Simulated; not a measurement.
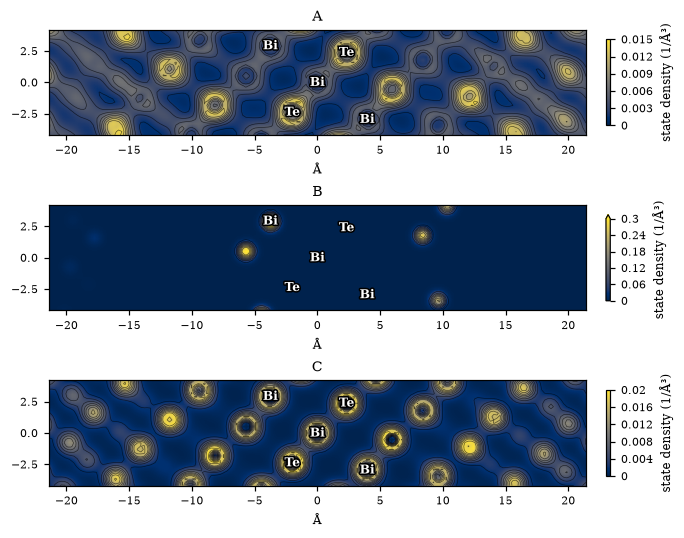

Bi4Te3: densities of the states in three energy windows, on the (111) plane of the conventional cell.

Space group R-3m; not relaxed (largest force 0.4 eV/Å). Spin-orbit coupling, left out here, splits and shifts the levels of such heavy elements, by tenths of an eV up to several eV.

All numbers below come from DFT PBE, scalar-relativistic, plane waves, PAW.

In a PAW calculation such maps are meaningful between the atoms, not at the nuclei.

> The windows, about the Fermi level, are −22.83 to −22.42 eV, −13.5 to −7.9 eV and −3.6 to −1.8 eV. Which panel shows which?

Panel A: −3.6 to −1.8 eV, the middle third of the occupied valence band, mainly Te 5p (55 %) and Bi 6p (40 %).
Panel B: −22.83 to −22.42 eV, a separate group of bands (semicore or deep states), mainly Bi 5d (over 95 %).
Panel C: −13.5 to −7.9 eV, a separate group of bands, mainly Bi 6s (50 %) and Te 5s (40 %).
The characters are Löwdin shares on a minimal set of atomic orbitals.

Cost of the run: 4.3 min on 2 threads of Arm Neoverse N1, on a shared host, peak memory 2.2 GiB.
